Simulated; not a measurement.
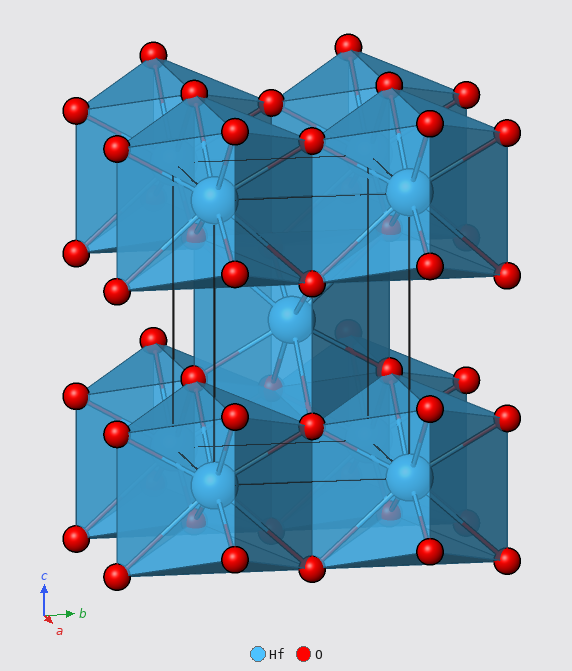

A polyhedral rendering, viewed slightly off an axis. The edges of the conventional unit cell are marked. Some neighbours outside the box are added. Cell: a = 3.60 Å, b = 3.60 Å, c = 5.26 Å, α = 90.00°, β = 90.00°, γ = 90.00°.

The model was built from a structure listed in the Materials Project. Earlier steps of the study may have refined or changed the cell and positions. It went into a calculation with the program.

Q: Caption:

A: It has the composition HfO2. The structure has P4_2/nmc (No. 137) symmetry and a primitive tetragonal lattice. Content of the cell: 2 Hf, 4 O (Z = 2). The polyhedra are HfO8 cubes; they share edges. The neighbours of Hf are eight O in a distorted cubic arrangement at about 2.1 to 2.4 Å. The neighbours of O are four Hf in a distorted tetrahedral arrangement at about 2.1 to 2.4 Å. Not all metal-metal contacts are counted. The bonds build a three-dimensional framework.

Theory: DFT PBEsol, scalar-relativistic, plane waves, PAW. Numerical settings: plane waves up to 420 eV, a 6×6×4 mesh of k-points, Gaussian smearing of 0.02 eV, no spin polarisation.

Q: What is the electronic character?

A: An insulator at this level, with a gap of 4.55 eV, indirect.

Q: What are the atomic charges by Bader's partition?

A: Hf +2.63 e; O -1.32 e.

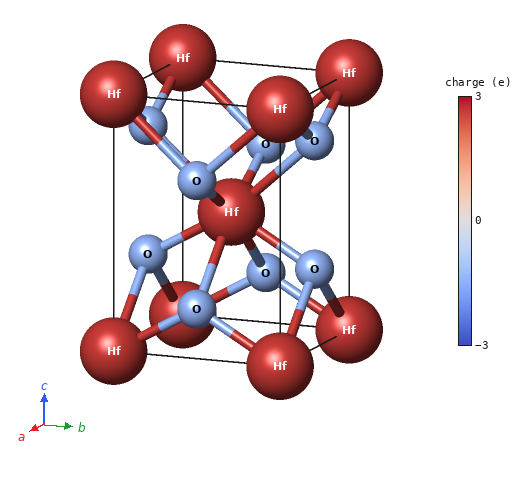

The atoms coloured by those charges. The run's cell of 6 atoms is drawn.

Q: Is this the optimised geometry for these settings?

A: No. The largest force is 0.05 eV/Å, on O. The pressure is -7.5 GPa, so the cell would contract.

Timing: a run of the PBEsol single point behind this (6 atoms in its input) took 28 s of wall time on 2 threads of Arm Neoverse V2, with a peak memory of 0.5 GiB. Command: `dft run input.yaml --threads 2 --pin off --max-ram 5120MiB --backend cpu --events-out ev --progress --plain --runs-dir out`. The host was shared with other jobs. The program was a development build.
